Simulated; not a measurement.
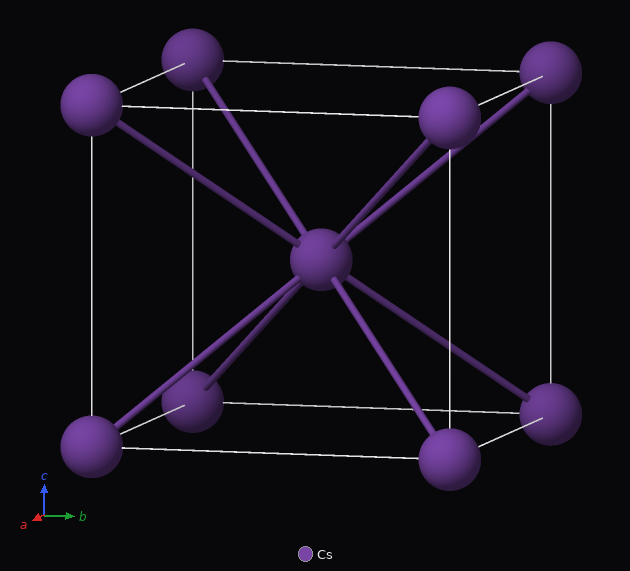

Shown here is a ball-and-stick view of the crystal, taken slightly off an axis. The lines enclose the conventional unit cell; boundary atoms appear with their images.

The element is caesium. The lattice is body-centred tetragonal and the space group I4/mmm (No. 139). The cell holds two atoms. Each Cs atom is coordinated by eight Cs in a cubic arrangement. The bonds build a three-dimensional framework.

It derives from a measured structure from the Crystallography Open Database. The cell was then strained or its atoms displaced on purpose. An electronic-structure calculation with the program was run on it.

Time and hardware: the PBEsol single point behind this needed 12 s of wall time on one thread of Arm Neoverse V2, with a peak memory of 0.48 GiB. The host was shared, so the time is rough. The program was a development build.
